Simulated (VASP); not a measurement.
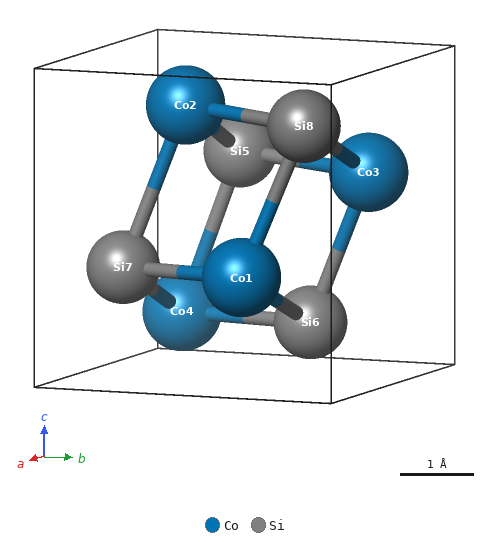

Figure 1. The input geometry of the first run (ball-and-stick view of the cell of the calculation, seen slightly off an axis; atoms are numbered from 1 in the order of the input). Near neighbours in the crystal (not all of them lie inside the picture): Co has 7 Si at 2.28 to 2.47 Å; Si has 7 Co at 2.28 to 2.47 Å.

## What a change does: geometry relaxation on CoSi

System: CoSi (P2₁3, 8 atoms in the cell).
Method of the first run: Kohn-Sham DFT of a periodic cell, optPBE-vdW, VASP PAW PBE potentials, recommended, spin-polarised (VASP 6.6.1).

The structure derives from an entry of the Crystallography Open Database. 

### INCAR, the first run
```
PREC = Accurate ; ENCUT = 600
EDIFF = 1E-7 ; ISMEAR = -1
SIGMA = 0.05 ; LREAL = F
LASPH = T ; NELM = 100
ALGO = Normal ; ISIF = 3
LWAVE = F ; LCHARG = F
ISPIN = 2 ; MAGMOM = 2 2 2 2 0 0 0 0
LORBIT = 11 ; LMAXMIX = 4
GGA = OR ; LUSE_VDW = T
AGGAC = 0.0 ; IBRION = 2
NSW = 60 ; EDIFFG = -0.02
```

### KPOINTS, the first run
```
regular mesh
0
Gamma
  6 6 6
```

### POSCAR, the first run
```
CoSi
1.0
    4.4380000000      0.0000000000      0.0000000000
    0.0000000000      4.4380000000      0.0000000000
    0.0000000000      0.0000000000      4.4380000000
Co Si
4 4
Direct
    0.8600000000      0.6400000000      0.3600000000
    0.6400000000      0.3600000000      0.8600000000
    0.3600000000      0.8600000000      0.6400000000
    0.1400000000      0.1400000000      0.1400000000
    0.1570000000      0.3430000000      0.6570000000
    0.3430000000      0.6570000000      0.1570000000
    0.6570000000      0.1570000000      0.3430000000
    0.8430000000      0.8430000000      0.8430000000
```

Command:
```bash
cat potpaw_PBE.64/Co/POTCAR potpaw_PBE.64/Si/POTCAR > POTCAR
mpirun -np 1 vasp_std > vasp.out
```

Hardware: 1 thread of AMD EPYC (Zen 5), 128 GiB of memory available, shared host.

### OSZICAR and lines of OUTCAR (the first run)
```
N       E                     dE             d eps       ncg     rms          rms(c)
DAV:   1     0.393690193955E+03    0.39369E+03   -0.24311E+04  3360   0.190E+03
DAV:   2    -0.838958141564E+01   -0.40208E+03   -0.38566E+03  3363   0.391E+02
DAV:   3    -0.388605955646E+02   -0.30471E+02   -0.28802E+02  3648   0.129E+02
DAV:   4    -0.402028145201E+02   -0.13422E+01   -0.13227E+01  4404   0.242E+01
DAV:   5    -0.402534340068E+02   -0.50619E-01   -0.50542E-01  4403   0.449E+00    0.282E+01
DAV:   6    -0.472497311774E+02   -0.69963E+01   -0.10529E+02  4553   0.130E+02    0.272E+01
DAV:   7    -0.365307186222E+02    0.10719E+02   -0.45424E+01  3978   0.959E+01    0.767E+00
[...]
DAV:   7    -0.368337688595E+02   -0.27635E-08   -0.66824E-08  1851   0.224E-03
   6 F= -.36833769E+02 E0= -.36826450E+02  d E =-.961331E-03  mag=    -0.0000
       N       E                     dE             d eps       ncg     rms          rms(c)
DAV:   1    -0.368338118833E+02   -0.43027E-04   -0.44319E-02  3378   0.107E+00    0.577E-02
DAV:   2    -0.368338854442E+02   -0.73561E-04   -0.10401E-03  4998   0.281E-01    0.410E-02
DAV:   3    -0.368338612831E+02    0.24161E-04   -0.21289E-04  4214   0.193E-01    0.266E-02
DAV:   4    -0.368338524714E+02    0.88117E-05   -0.26020E-05  4246   0.647E-02    0.686E-03
DAV:   5    -0.368338514679E+02    0.10035E-05   -0.29779E-06  4291   0.121E-02    0.159E-03
DAV:   6    -0.368338514531E+02    0.14807E-07   -0.21289E-07  2287   0.408E-03
   7 F= -.36833851E+02 E0= -.36826547E+02  d E =-.104392E-02  mag=    -0.0000
[... from OUTCAR:]
  free energy    TOTEN  =       -36.83385145 eV
  energy without entropy =      -36.81924263  energy(sigma->0) =      -36.82654704
 E-fermi :  11.9056     XC(G=0): -12.7456     alpha+bet :-19.5925
  free  energy   TOTEN  =       -36.8338514531 eV
  energy  without entropy=      -36.8192426302  energy(sigma->0) =      -36.82654704
```

The input of the second run differs as follows (lines with − go, lines with + come):
```diff
-LASPH = T ; NELM = 100
+LASPH = T ; NELM = 120
-GGA = OR ; LUSE_VDW = T
-AGGAC = 0.0 ; IBRION = 2
-NSW = 60 ; EDIFFG = -0.02
+GGA = BO ; LUSE_VDW = T
+AGGAC = 0.0 ; PARAM1 = 0.1833333333
+PARAM2 = 0.22 ; IBRION = 2
+NSW = 60 ; EDIFFG = -0.005
```

How does the second run compare with the first run?

The total energies belong to different models, so their difference says nothing on which is more stable or more accurate. The pressure goes from −0.23 to 0.01 GPa. The volume per atom goes from 11.03 to 10.94 Å³. The SCF takes 96 iterations over all geometry steps against 67. On the same kind of shared host the second run took about 1.5 times as long.

### OSZICAR and lines of OUTCAR (the second run)
```
N       E                     dE             d eps       ncg     rms          rms(c)
DAV:   1     0.392410287498E+03    0.39241E+03   -0.24328E+04  3360   0.190E+03
DAV:   2    -0.958945838586E+01   -0.40200E+03   -0.38566E+03  3363   0.391E+02
DAV:   3    -0.400386047892E+02   -0.30449E+02   -0.28793E+02  3648   0.129E+02
DAV:   4    -0.413733712894E+02   -0.13348E+01   -0.13150E+01  4375   0.242E+01
DAV:   5    -0.414249938931E+02   -0.51623E-01   -0.51537E-01  4405   0.456E+00    0.276E+01
DAV:   6    -0.481313657892E+02   -0.67064E+01   -0.99332E+01  4553   0.126E+02    0.263E+01
DAV:   7    -0.379524006759E+02    0.10179E+02   -0.43312E+01  3981   0.937E+01    0.732E+00
[...]
DAV:   3    -0.382269090738E+02    0.67412E-06   -0.25058E-06  4130   0.221E-02    0.830E-04
DAV:   4    -0.382269091489E+02   -0.75125E-07   -0.74218E-08  1698   0.163E-03
  11 F= -.38226909E+02 E0= -.38219698E+02  d E =-.675922E-04  mag=     0.0000
       N       E                     dE             d eps       ncg     rms          rms(c)
DAV:   1    -0.382269344982E+02   -0.25424E-04   -0.16831E-03  3480   0.250E-01    0.306E-02
DAV:   2    -0.382269462882E+02   -0.11790E-04   -0.22041E-04  5079   0.188E-01    0.334E-02
DAV:   3    -0.382269262558E+02    0.20032E-04   -0.86453E-05  4508   0.126E-01    0.749E-03
DAV:   4    -0.382269254229E+02    0.83289E-06   -0.41896E-06  4058   0.166E-02    0.181E-03
DAV:   5    -0.382269253580E+02    0.64897E-07   -0.11666E-07  2191   0.326E-03
  12 F= -.38226925E+02 E0= -.38219715E+02  d E =-.162091E-04  mag=     0.0000
[... from OUTCAR:]
  free energy    TOTEN  =       -38.22692536 eV
  energy without entropy =      -38.21250417  energy(sigma->0) =      -38.21971476
 E-fermi :  11.9490     XC(G=0): -12.8165     alpha+bet :-19.7518
  free  energy   TOTEN  =       -38.2269253580 eV
  energy  without entropy=      -38.2125041706  energy(sigma->0) =      -38.21971476
```

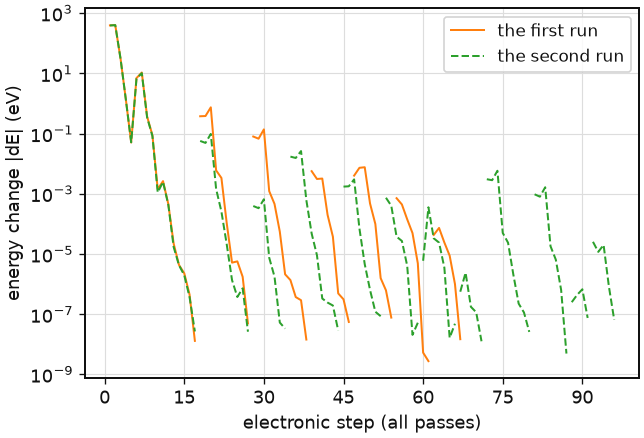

Figure 2. Convergence of the two runs: energy change |dE| against the electronic step. A break in a curve parts two SCF passes. The first run takes 67 steps in all, and the second run takes 96.

### The two runs side by side

```csv
quantity,the first run,the second run
outcome,converged,converged
free energy per atom (eV),−4.6042,−4.7784
"energy per atom, smearing taken to zero (eV)",−4.6033,−4.7775
gap on the mesh (eV),0.00,0.00
net moment of the cell (μB),0.00,0.00
pressure (GPa),−0.23,0.01
volume per atom (Å³),11.03,10.94
largest force (eV/Å),0.013,0.004
SCF iterations,67,96
irreducible k-points,24,24
```

Of two timed runs behind this (inputs of 8 atoms), the shorter took 11 min of wall time and the longer 16 min, on one MPI rank of AMD EPYC 9R45 (Zen 5). Among them: optPBE-vdW cell relaxation, 11 min. The machines were shared with other jobs, which can slow a run.
